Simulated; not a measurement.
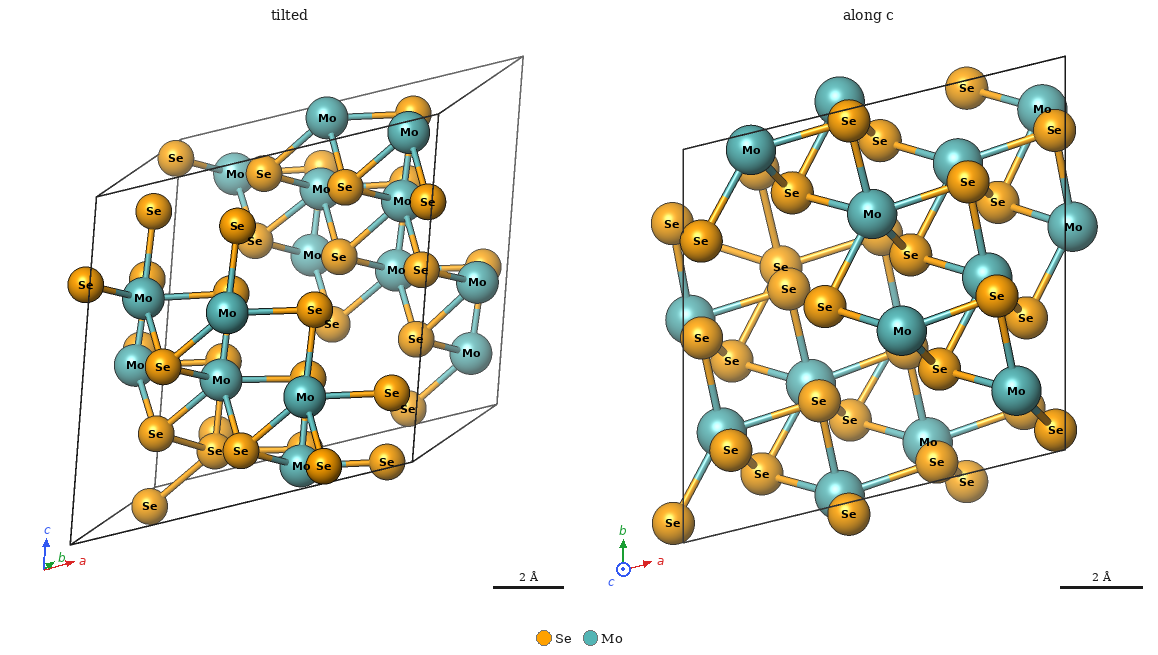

We look at a ball-and-stick model of the crystal slightly off an axis and along the c axis. The lines enclose the simulation cell; boundary atoms appear with their images. Cell: a = 10.197 Å, b = 10.197 Å, c = 10.197 Å, α = 71.91°, β = 71.91°, γ = 71.91°.

What can be read from this drawing?

Chemical formula Mo4Se9. The structure has R3 (No. 146) symmetry and a rhombohedral (trigonal R) lattice. The cell has 39 atoms, namely 12 Mo, 27 Se. Mo is linked to six Se in a trigonal prismatic arrangement at about 2.5 Å. Some metal-metal contacts may not be counted. The numbers of neighbours within bonding distance are Se 3 to 6 (mean 3.1). Some metal-metal contacts may not be counted. The contacts within bonding distance build Mo4Se9 layers parallel to (111).

The cell started as a structure listed in the Materials Project, repeated into a supercell with a point defect put in. The atoms were relaxed in a fixed cell with the program, DFT PBE, scalar-relativistic, plane waves, PAW.

The PBE relaxation behind this (39 atoms in its input) needed 5.9 min of wall time on 4 threads of AMD EPYC 7B13 (Zen 3), with a peak memory of 5.9 GiB. The host was shared, so the time is rough. The program was a development build.
